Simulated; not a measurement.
**Ga$_{2}$Se$_{3}$: density, localisation and related maps**

```yaml
crystal:
  lattice:
    - [3.71152, 0.00000, 0.00000]
    - [-1.85576, 3.21427, 0.00000]
    - [0.00000, 0.00000, 26.51909]
  atoms:
    - { symbol: Ga, position: [0.33333, 0.66667, 0.06587] }
    - { symbol: Ga, position: [0.00000, 0.00000, 0.39920] }
    - { symbol: Ga, position: [0.66667, 0.33333, 0.73254] }
    - { symbol: Ga, position: [0.33333, 0.66667, 0.26746] }
    - { symbol: Ga, position: [0.00000, 0.00000, 0.60080] }
    - { symbol: Ga, position: [0.66667, 0.33333, 0.93413] }
    - { symbol: Se, position: [0.00000, 0.00000, 0.00000] }
    - { symbol: Se, position: [0.66667, 0.33333, 0.33333] }
    - { symbol: Se, position: [0.33333, 0.66667, 0.66667] }
    - { symbol: Se, position: [0.00000, 0.00000, 0.22026] }
    - { symbol: Se, position: [0.66667, 0.33333, 0.55359] }
    - { symbol: Se, position: [0.33333, 0.66667, 0.88693] }
    - { symbol: Se, position: [0.66667, 0.33333, 0.11307] }
    - { symbol: Se, position: [0.33333, 0.66667, 0.44641] }
    - { symbol: Se, position: [0.00000, 0.00000, 0.77974] }
```

Space group R-3m.

Theory: DFT PBEsol, scalar-relativistic, plane waves, PAW.

Core electrons are frozen (PAW), and the valence fields are smoothed inside the atomic spheres.

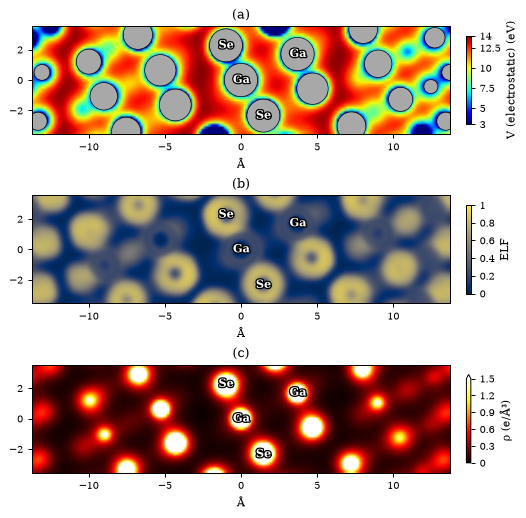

Figure 1. (a) electrostatic potential energy of an electron; (b) ELF; (c) valence charge density (pseudo) on the (111) plane of the conventional cell. Grey discs cover the atomic cores in the potential map.

Q: What does the map show?

A:
- The section cuts through Ga and Se sites.
- Atoms just off the plane (Ga, 0.4 Å away and Se, 0.3 Å away) can leave unmarked features too.
- Ga–Se (2.48 Å): ρ is about 0.48 e/Å³ halfway; the ELF is about 0.70 at the midpoint.
- Ga–Se (2.76 Å): the density is about 0.28 e/Å³ at the midpoint; the ELF is about 0.55 at the midpoint.
- Between the atoms the lowest density in this plane is 0.01 e/Å³.
- The ELF also peaks beside Se, away from the bonds: lone-pair regions.
- Outside the cores the potential energy rises away from the atoms and is highest about 2.4 Å from the nearest atoms; its zero is arbitrary.

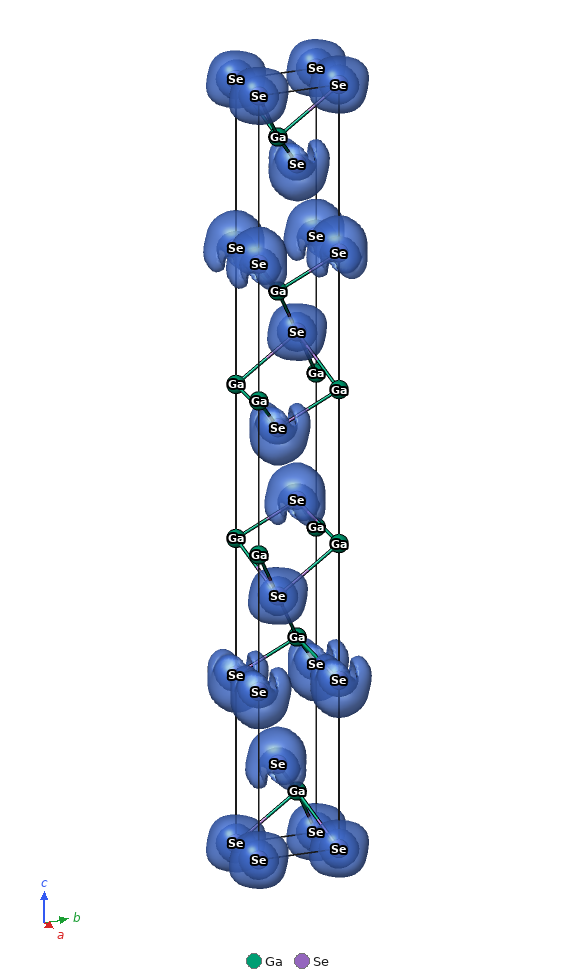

Figure 2. Isosurface of the electron localisation function at 0.75 (blue), seen slightly off an axis. Only the valence region is drawn (cores and ρ < 0.01 e/Å³ removed). Sticks mark near contacts.

Q: What do the ELF domains correspond to?

A: The surface consists of nine regions wrapped around Se (the valence shell of each), counted in one cell of 15 atoms. Any copies at cell faces, edges or corners count once.

Q: Does the calculation give a band gap?

A: It has no gap at the Fermi level at this level of theory.

The PBEsol cell relaxation behind this (5 atoms in its input) took 4.7 min (wall time) on one thread of Intel Xeon Platinum 8488C (Sapphire Rapids), with a peak memory of 0.93 GiB. Command: `dft run input.yaml --threads 1 --pin off --max-ram 2560MiB --backend cpu --events-out ev --progress --plain --runs-dir out`. The host was shared, and the program was a development build.
